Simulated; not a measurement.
A periodic structure is given below.

```yaml
crystal:
  lattice:
    - [5.17879, 0.00000, 0.00000]
    - [-2.58940, 4.48497, 0.00000]
    - [0.00000, 0.00000, 2.96786]
  atoms:
    - { symbol: Ti, position: [0.66667, 0.33333, 0.50000] }
    - { symbol: Ti, position: [0.33333, 0.66667, 0.50000] }
    - { symbol: Ti, position: [0.00000, 0.00000, 0.00000] }
    - { symbol: O, position: [0.61117, 0.61117, 0.00000] }
    - { symbol: O, position: [0.38883, 0.00000, 0.00000] }
    - { symbol: O, position: [0.00000, 0.38883, 0.00000] }
```

Q: What would you see if this were drawn?

A: Its composition is TiO. The structure has P-62m (No. 189) symmetry and a primitive hexagonal lattice. It has 6 atoms to the cell (3 Ti, 3 O). O is surrounded by five Ti at 2.01 to 2.18 Å. Ti takes two kinds of site: 2d with six O in a trigonal prismatic arrangement at 2.18 Å; 1a with three O in a trigonal planar arrangement at 2.01 Å. Some metal-metal contacts may not be counted. The bonds build a three-dimensional framework.

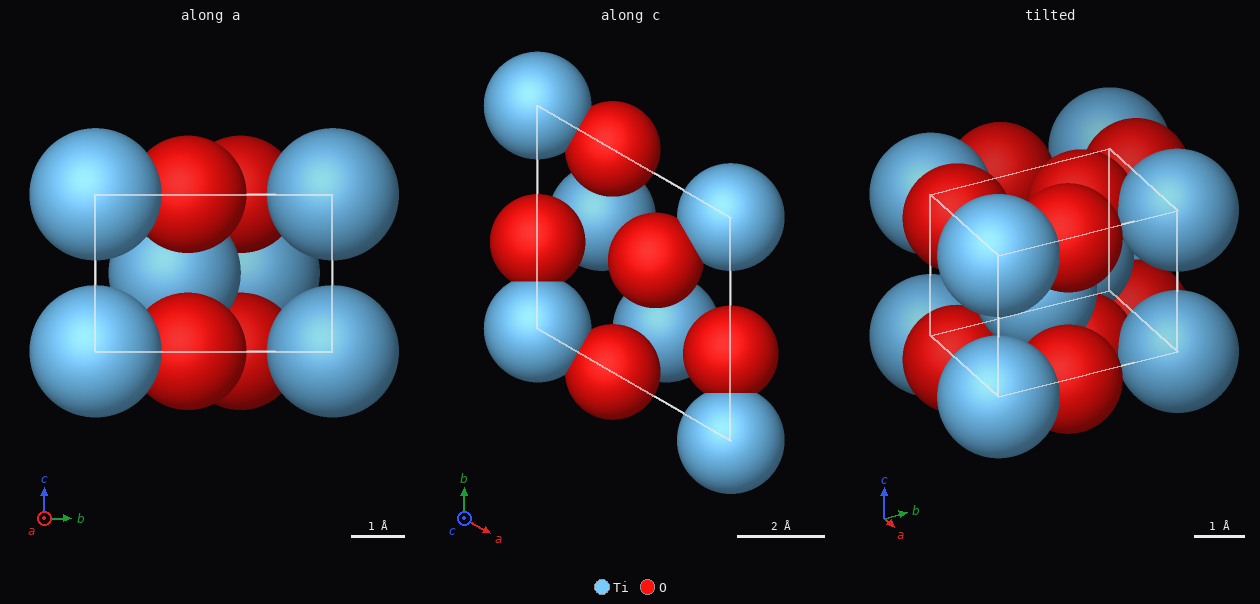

We look at a space-filling model of the crystal along the a axis, along the c axis and slightly off an axis. The conventional unit cell is outlined; an atom on or near a face, edge or corner is repeated at each equivalent position.

It derives from a structure listed in the Materials Project. It was relaxed at fixed volume with DFT PBE, scalar-relativistic, plane waves, PAW.

At this level of theory the cell isn't at rest (stretched, at -16 GPa), so its distances can differ from those at equilibrium, the more so the softer the solid.

Run time: the PBE fixed-volume relaxation behind this (6 atoms in its input) needed 1.8 min on one thread (processor not recorded). The program was a development build.
